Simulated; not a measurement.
**Run report: Li$_{2}$O, dielectric-response calculation**

System: Li$_{2}$O (Fm-3m, 3 atoms in the cell).
Method: DFT, PBE, plane-wave PAW, default files, scalar-relativistic, no spin polarisation.

It belongs to a series of runs on one base structure; here: electronic dielectric tensor.

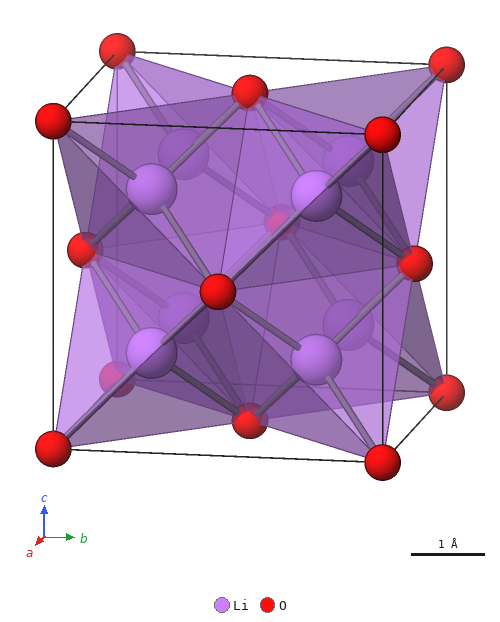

The structure (polyhedral view of the cell 4 times as large as that of the calculation, set on its symmetry axes, seen slightly off an axis; polyhedra are completed across the faces of the cell).

### Results in brief

- outcome: converged
- space group (tolerance 0.01 Å): Fm-3m (225)
- electrons treated: 12
- free energy: −979.8620 eV
- Fermi energy: 2.973 eV
- gap on the k-point mesh: 5.17 eV
- largest force (length of the vector): under 0.001 eV/Å
- ε∞ (xx, yy, zz): 2.91, 2.91, 2.91
- Born charges (mean of the diagonal): O3 (−1.81 e); Li1, Li2 (0.90 e)
- hardware: 1 thread of Arm Neoverse V1, 112 GiB of memory available, shared host
- wall time: 3.2 s
- peak memory: 0.29 GiB

### Input
```yaml
crystal:
  lattice:
    - [0.0, 2.305, 2.305]
    - [2.305, 0.0, 2.305]
    - [2.305, 2.305, 0.0]
  atoms:
    - { symbol: Li, position: [0.25, 0.25, 0.25] }
    - { symbol: Li, position: [0.75, 0.75, 0.75] }
    - { symbol: O, position: [0.0, 0.0, 0.0] }
kpoints:
  mp_grid: { grid: [7, 7, 7] }
scf:
  occupations: { method: fixed }
hamiltonian:
  xc: pbe
  pseudopotentials: { kind: paw }
output:
  forces: true
dielectric:
  field_mesh: kpoints
```

Launch command:
```bash
dft run input.yaml --threads 1 --pin off --max-ram 2560MiB --backend cpu --events-out ev --progress --plain --runs-dir out
```

### What the program printed
```
Engine: dft, aarch64-unknown-linux-gnu
Pseudopotentials: kind: paw
Pseudopotential: Li, paw, valence charge 3, recommended cutoff 420 eV (normal), Li.paw
Pseudopotential: O, paw, valence charge 6, recommended cutoff 420 eV (normal), O.paw
Functional definition: PBE
  parameter kappa = 0.804
  parameter beta = 0.06672455060314922
  exchange = pbe_x(kappa = kappa, mu = beta*pi^2/3)
  correlation = pbe_c(beta = beta)
Crystal: 3 atoms, lattice volume = 24.493 Å³
Basis set: ecut = 420 eV, 531 PW (Γ), exchange–correlation on 48×48×48 points (8 copies of the dense FFT grid, shifted against one another)
Bands: 10, of which v1, the nominal top of the filled ones, is band 6 counted from 1 (5 counted from 0)
Symmetry: 48 space group operations
k-points: 40 of 343 (irreducible under 8 space group operations, time reversal used)
Non-local potential: Li, projectors of the file, l = 0: 3, l = 1: 2, l = 2: 1
Non-local potential: O, projectors of the file, l = 0: 2, l = 1: 2, l = 2: 1
PAW form: soft (Blöchl's): semilocal exchange-correlation on the pseudo side does not see the compensation charge
PAW one-centre angular grid: Li, 110 points (default); XC on 64 Gauss nodes
PAW one-centre angular grid: O, 110 points (default); XC on 64 Gauss nodes
Initial density: superposition of atomic densities (neutral atoms: chi_scale 0, normalization atom), corrected by the library's trained network
Initial wavefunctions: pseudopotential atomic-orbital guess
Functional: x = pbe(κ = 0.804, μ = 0.2195149727645171), c = pbe(β = 0.06672455060314922)
SCF iter   1: F=—  HF=-979.862135 eV  |F-HF|=—  |Δ(HF+E_count)|=         —  Δρ=4.87e-4  dr2=8.48e-6  ethr=1.77e-3  ⟨swp⟩=3.9  Hψ=2077  notcnv=0  defer=54
preconditioner: auto → none  [insulator: Δε(μ)=5.165 eV  Ē_g=15.971 eV  n_scr=8 (ndim 8)  ℏωp=21.2 eV  f_vac=0.000  ε∞_Penn≈2.8]
SCF iter   2: F=—  HF=-979.862024 eV  |F-HF|=—  |Δ(HF+E_count)|=   1.12e-4  Δρ=5.14e-4  dr2=4.84e-5  ethr=7.07e-8  ⟨swp⟩=2.0  Hψ=1042  notcnv=0  defer=72
SCF iter   3: F=—  HF=-979.862031 eV  |F-HF|=—  |Δ(HF+E_count)|=   7.92e-6  Δρ=2.41e-4  dr2=5.41e-6  ethr=7.07e-8  ⟨swp⟩=2.0  Hψ=567  notcnv=0  defer=38
SCF iter   4: F=—  HF=-979.862039 eV  |F-HF|=—  |Δ(HF+E_count)|=   7.64e-6  Δρ=1.44e-4  dr2=2.94e-6  ethr=4.50e-8  ⟨swp⟩=2.0  Hψ=452  notcnv=0
SCF iter   5: F=—  HF=-979.862041 eV  |F-HF|=—  |Δ(HF+E_count)|=   1.87e-6  Δρ=1.63e-5  dr2=3.59e-8  ethr=2.45e-8  ⟨swp⟩=2.2  Hψ=530  notcnv=0
SCF iter   6: F=—  HF=-979.862041 eV  |F-HF|=—  |Δ(HF+E_count)|=   1.03e-7  Δρ=2.18e-6  dr2=7.87e-10  ethr=2.99e-10  ⟨swp⟩=2.3  Hψ=544  notcnv=0
SCF iter   7: F=-979.862041 eV  HF=-979.862041 eV  |F-HF|=3.84e-11  |Δ(HF+E_count)|=  6.50e-11  Δρ=4.99e-7  dr2=5.05e-11  ethr=1.00e-12  ⟨swp⟩=2.2  Hψ=1348  notcnv=0
SCF 1 converged in 7 iterations: F = -979.862041 eV  dr2 = 5.05e-11
  greatest PAW one-centre occupation: 1.000 electrons in one spin orbital (limit 2), on the Li atom at site 1 (counted from 0), in its partial waves of l = 0
```

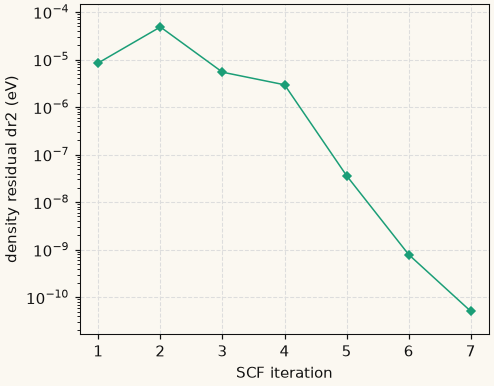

Convergence of the self-consistent field: density residual dr2 against the SCF iteration. The residual comes down, with one marked jump up, by a factor of about 6, at step 2.

```
NSCF: frozen V_eff on 5 k-points
DFPT response loops at Γ: preconditioner auto → none (the input reference at scf.mixing.eps_inf says where Resta's filter doesn't serve); β = 0.50; Broyden in place of MSR1
SCF converged after 7 iterations
Free energy (F): -979.862041 eV
Harris-Foulkes:  -979.862041 eV  (|F-HF|=3.84e-11)
Internal energy: -979.862041 eV  (E = F + TS)
E sigma→0 (E₀):  -979.862041 eV
Fermi energy:    2.972941 eV
--- Per-component energies (eV) ---
  E_band       = -173.201069
  E_kinetic    = 222.820477
  E_local      = -566.641702  (includes V_loc(G=0)·N_el)
  E_nonlocal   = -18.068039
  E_hartree    = 187.352521
  E_xc         = -97.606678
  E_vxc        = -124.917557  (∫ρ·V_xc dr)
  E_paw        = -200.239729  (= ΣΔE_a)
  E_vpaw       = -61.101763  (= ΣTr[D̂ρ^β])
  E_aug_tail   = 0.002620  (compensation charges beyond the density's cutoff)
  E_ewald      = -507.481511
  E_smearing   = -0.000000  (= −TS)
  E_closure    = 0.000000  (closes the sum)
  Σ components = -979.862041   (vs F -979.862041, Δ=0.00e0)
--- Forces (eV/Å), atoms counted from 1 ---
  atom   1  Li     0.00000000     0.00000000     0.00000000
  atom   2  Li     0.00000000    -0.00000000     0.00000000
  atom   3  O     -0.00000000    -0.00000000    -0.00000000
  max |Σ_I F_I| component: 2.78e-17 eV/Å
--- Band table (eV; the first three rows and the last of 40) ---
  k-point 0: bands = ["-39.9704", "-39.6342", "-12.4790", "2.9729", "2.9729", "2.9729", "8.2851", "14.9530", "14.9530", "14.9530"]
  k-point 1: bands = ["-39.9512", "-39.6484", "-12.4404", "2.3255", "2.8810", "2.8810", "8.8188", "14.9686", "15.2218", "15.2218"]
  k-point 2: bands = ["-39.8987", "-39.6896", "-12.3481", "1.1230", "2.6874", "2.6874", "10.0546", "14.5830", "15.4163", "15.4163"]
  k-point 39: bands = ["-39.7910", "-39.7777", "-12.2022", "0.9545", "1.4847", "1.7524", "10.1576", "13.6342", "16.8255", "17.2015"]
--- Dielectric response (ions clamped): 1 representative field direction + reference, on 40 of 343 k-points (Σ response iterations 7) ---
  k mesh reduced under 8 symmetry operations, with k and −k counted as one. Each operation leaves every solved perturbation unchanged. A smaller set is not considered because the run solves the response to a homogeneous field
  ε∞ (high-frequency dielectric tensor):
        2.912312    -0.000000     0.000000
       -0.000000     2.912312    -0.000000
       -0.000000     0.000000     2.912312
  Born effective charges Z* (e; rows j = field, columns β = displacement):
    site 0:
         0.90357    0.00000   -0.00000
        -0.00000    0.90357   -0.00000
        -0.00000   -0.00000    0.90357
    site 1:
         0.90357    0.00000   -0.00000
        -0.00000    0.90357   -0.00000
        -0.00000   -0.00000    0.90357
    site 2:
        -1.80714   -0.00000    0.00000
         0.00000   -1.80714    0.00000
         0.00000    0.00000   -1.80714
  Z* charge neutrality: 3.363e-6 e pre-enforcement
  k-mesh period / interband length: 22.8 Å / 1.09 Å = 20.89 at k = (0.0000, 0.0000, 0.0000), direct gap 5.312 eV — 14 or more, which is no proof of convergence
```

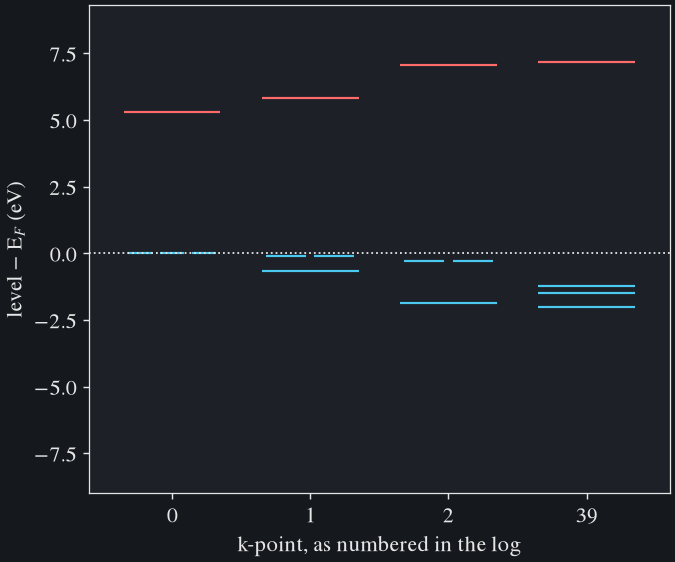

Kohn–Sham levels near the Fermi level (dotted) at the few k-points that the log prints; levels within 0.02 eV of each other stand side by side. Among these points the highest filled and lowest empty levels are 5.31 eV apart; the gap on the full mesh, 5.17 eV, has an edge at a point that isn't printed.
